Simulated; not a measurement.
TiC: several calculations on one system

**1. Relaxation**

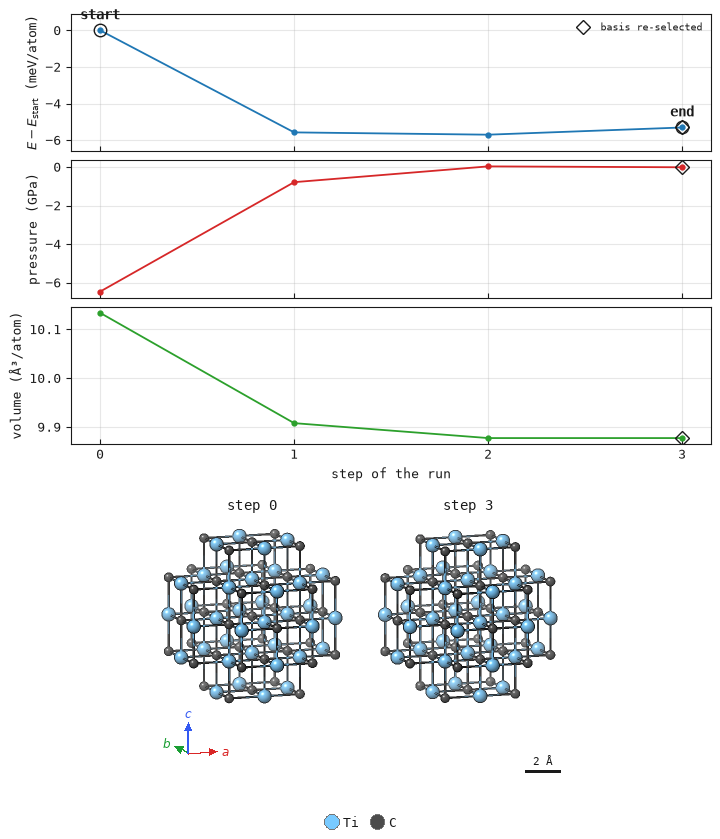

First and last geometry of a relaxation of a crystal of TiC (set up in Fm-3m), with the history of the run. Style: ball-and-stick. Shown: the conventional cell (4 times the calculation's cell), slightly off an axis. Lengths and directions refer to the drawn axes.

The calculation used DFT PBE+D3(BJ), scalar-relativistic, plane waves, PAW. Set-up: plane-wave cutoff 420 eV; k-point mesh 16 × 16 × 16; occupations gaussian; smearing width 0.1 eV; no spin polarisation; cell and atoms relaxed; force threshold 0.005 eV/Å; at most 80 steps.

### What do the curves and the structures tell?

It converged. No atom moves by more than 0.005 Å relative to the cell. The volume changes by −2.5 %, with a = b = c 4.328 → 4.291 Å (−0.9 %). Among the contacts that change: Ti–Ti 3.060 → 3.034 Å, C–Ti 2.164 → 2.146 Å. The space group stays Fm-3m (No. 225). The energy falls by 5.3 meV per atom in 2 accepted moves (3 points after the start). All forces vanish by symmetry, so only the cell relaxes. The pressure goes from −6.47 to −0.02 GPa. At 1 point the geometry stayed and the basis and grid were re-selected for the new cell (energy shift of 0.4 meV per atom at most each time). The run took 1.2 s on 4 threads of AMD EPYC 9R45 96-Core Processor (Zen 5), with other jobs on the host, peak memory 0.42 GiB.

| step | E − E(0), meV/atom | pressure, GPa | volume, Å³/atom | note |
| --- | --- | --- | --- | --- |
| 0 | 0.00 | -6.47 | 10.134 |  |
| 1 | -5.58 | -0.79 | 9.908 |  |
| 2 | -5.70 | 0.03 | 9.877 |  |
| 3 | -5.31 | -0.02 | 9.877 | same geometry, new basis |

**2. Relaxation**

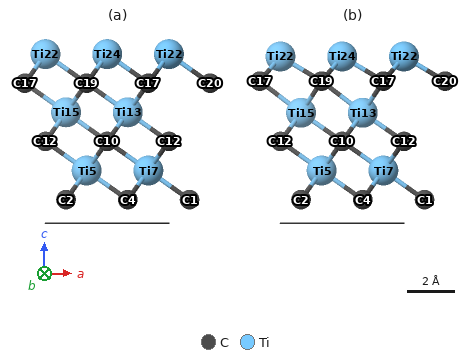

The structure of a slab of composition TiC (cut from the Fm-3m phase) before (left) and after (right) a constrained relaxation, at one scale.

Style: ball-and-stick. Shown: the cell of the calculation, outlined in the plane, without the vacuum, along the b axis.

Case: clean slab, lower planes held. The slab is the (1 1 1) face of TiC. 12 atoms are held fixed.

Computed with an electronic-structure code, DFT PBE+D3(BJ), scalar-relativistic, plane waves, PAW.

Input
```yaml
crystal:
  lattice:
    - [6.0686302234, 0.0, 0.0]
    - [-3.0343151117, 5.2555879396, 0.0]
    - [0.0, 0.0, 22.1937697854]
  atoms:
    - { symbol: C, position: [0.1666666667, 0.3333333333, 0.3604615204] }
    - { symbol: C, position: [0.1666666667, 0.8333333333, 0.3604615204] }
    - { symbol: C, position: [0.6666666667, 0.3333333333, 0.3604615204] }
    - { symbol: C, position: [0.6666666667, 0.8333333333, 0.3604615204] }
    - { symbol: Ti, position: [0.3333333333, 0.1666666667, 0.4162769122] }
    - { symbol: Ti, position: [0.3333333333, 0.6666666667, 0.4162769122] }
    - { symbol: Ti, position: [0.8333333333, 0.1666666667, 0.4162769122] }
    - { symbol: Ti, position: [0.8333333333, 0.6666666667, 0.4162769122] }
    - { symbol: C, position: [0.5, 0.5, 0.4720923041] }
    - { symbol: C, position: [0.5, 0.0, 0.4720923041] }
    - { symbol: C, position: [0.0, 0.5, 0.4720923041] }
    - { symbol: C, position: [0.0, 0.0, 0.4720923041] }
    - { symbol: Ti, position: [0.6666666667, 0.3333333333, 0.5279076959] }
    - { symbol: Ti, position: [0.6666666667, 0.8333333333, 0.5279076959] }
    - { symbol: Ti, position: [0.1666666667, 0.3333333333, 0.5279076959] }
    - { symbol: Ti, position: [0.1666666667, 0.8333333333, 0.5279076959] }
    - { symbol: C, position: [0.8333333333, 0.6666666667, 0.5837230878] }
    - { symbol: C, position: [0.8333333333, 0.1666666667, 0.5837230878] }
    - { symbol: C, position: [0.3333333333, 0.6666666667, 0.5837230878] }
    - { symbol: C, position: [0.3333333333, 0.1666666667, 0.5837230878] }
    - { symbol: Ti, position: [0.0, 0.5, 0.6395384796] }
    - { symbol: Ti, position: [0.0, 0.0, 0.6395384796] }
    - { symbol: Ti, position: [0.5, 0.5, 0.6395384796] }
    - { symbol: Ti, position: [0.5, 0.0, 0.6395384796] }
basis:
  ecutwfc: 420
kpoints:
  mp_grid: { grid: [4, 4, 1] }
hamiltonian:
  xc: pbe
  dispersion: d3bj
scf:
  occupations: { method: gaussian, width: 0.1 }
output:
  forces: true
  eigenvalues: true
  write_density: true
  write_potential: true
  elf: true
  volumetric_format: npy
relax:
  adjacent_minimum: "off"
  f_tol: 0.03
  max_steps: 70
  constraints: [{ sites: [0, 1, 2, 3, 4, 5, 6, 7, 8, 9, 10, 11] }]
efield:
  axis: 3
  dipole_correction: true
  ramp_width: 0.04
```

Run as
```bash
dft run input.yaml --threads 4 --pin off --max-ram 10240MiB --backend cpu --events-out ev --progress --plain --runs-dir out
```

Describe what moved and what it gained.

The largest moves, 0.10 Å, are those of Ti21, Ti22, Ti23 and Ti24. Ti21 goes along the normal (−c). Largest moves by element: Ti 0.10 Å, C 0.09 Å. The lattice vectors keep their values. Near-neighbour distances that change, for instance: C17–Ti21 2.146 → 2.042 Å, Ti13–Ti21 3.034 → 2.967 Å, Ti13–C17 2.146 → 2.208 Å, Ti5–Ti13 3.034 → 3.020 Å. Among the angles between lasting bonds that change: Ti13–C20–Ti22 180.0° → 173.4°, C17–Ti21–C18 90.0° → 96.0°, Ti22–C20–Ti23 90.0° → 96.0°. Over 4 geometry steps the energy falls by 0.631 eV per cell of the calculation. The largest force component left free by the constraints goes from 1.7 to 0.0019 eV/Å. Cost: 21 s on 4 threads of AMD EPYC 9R45 96-Core Processor (Zen 5), with other jobs on the host, peak memory 1.6 GiB.

**3. Scan**

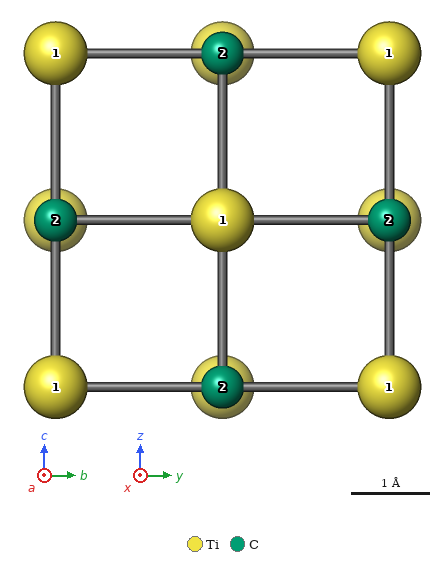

Solid TiC (Fm-3m): the ratio of the cell's length along z to its lengths across, counted as 1 for the reference, is changed at fixed volume (a tetragonal or Bain path), with the atoms kept at their fractional coordinates. x, y and z are the Cartesian axes of the input. The picture shows the reference cell. Style: ball-and-stick. Shown: the conventional cell (4 times the calculation's cell), along the a axis. Lengths and directions refer to the drawn axes.

Method: DFT PBE, scalar-relativistic, plane waves, PAW. Set-up: plane-wave cutoff 420 eV; k-point mesh 20 × 20 × 20; occupations gaussian; smearing width 0.15 eV; no spin polarisation. Energies (free energies at the smearing named) are counted from the cell as listed in its source, which wasn't relaxed.

```
CELL_PARAMETERS angstrom
0.00000 2.16400 2.16400
2.16400 0.00000 2.16400
2.16400 2.16400 0.00000
ATOMIC_POSITIONS crystal
Ti 0.00000 0.00000 0.00000
C 0.50000 0.50000 0.50000
```

Predict the energy profile (the relative ratio: 0.650, 0.707, 0.780, 0.850, 0.920, 0.960, 1.000, 1.050, 1.100, 1.200, 1.300, 1.414, 1.500).

```tsv
axial ratio over its reference value	E − E(ref) (meV/atom)
0.650	2485
0.707	1537
0.780	709
0.850	271
0.920	64
0.960	15
1.000	0
1.050	19
1.100	70
1.200	246
1.300	507
1.414	892
1.500	1234
```

The lowest computed point lies at the relative ratio 1.00 (0 meV/atom). The end points stand at 2485 meV/atom (0.65) and 1234 meV/atom (1.50). The unrelaxed reference is under a pressure of 0.9 GPa. The distortion takes the space group from Fm-3m to I4/mmm. At the relative ratio 1.50 the cell of the drawing goes a 4.328 → 3.781 Å, b 4.328 → 3.781 Å, c 4.328 → 5.671 Å.

The computed profile:

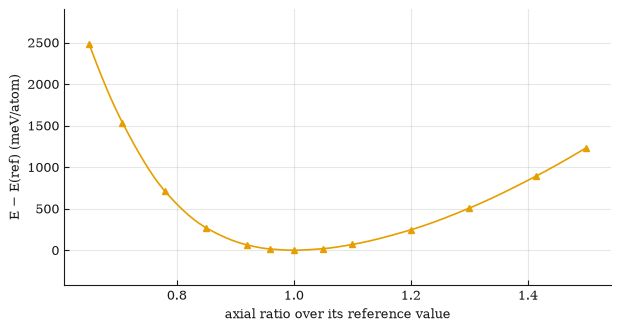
